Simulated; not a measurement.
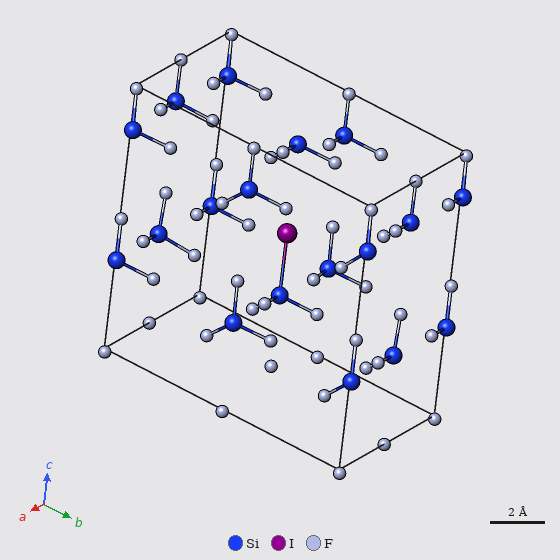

The structure above is drawn in ball-and-stick style and viewed slightly off an axis. Thin lines show the supercell, with boundary atoms drawn in all their periodic places. The host is SiF4, in a cell of 40 sites, and the cell is neutral.

**Which defect is modelled here, and what are its neighbours?**

Iodine on a fluorine site (a substitutional impurity). It is bonded to one Si at about 2.4 Å.

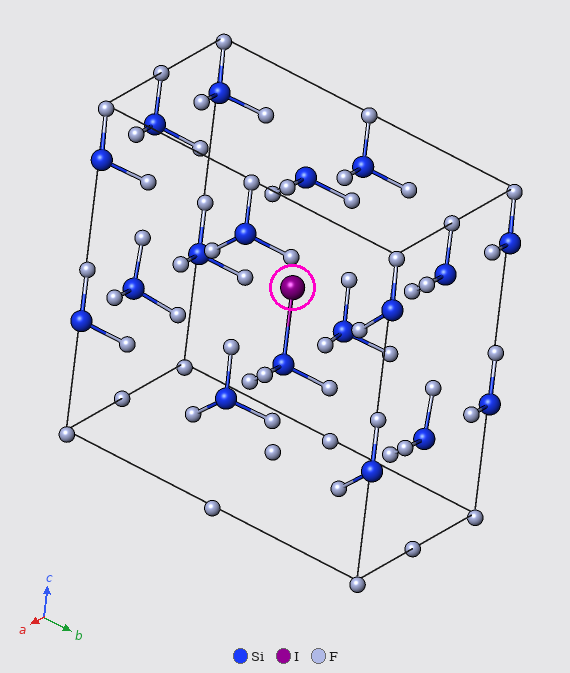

The same cell with a ring at the defect's site.

The atoms were relaxed in the host's cell with DFT PBE, scalar-relativistic, plane waves, PAW.

Cost: the PBE relaxation behind this (40 atoms in its input) needed 2.1 min on 4 threads of Intel Xeon Platinum 8488C (Sapphire Rapids), with a peak memory of 1.7 GiB. The machine was shared with other jobs. The program was a development build.
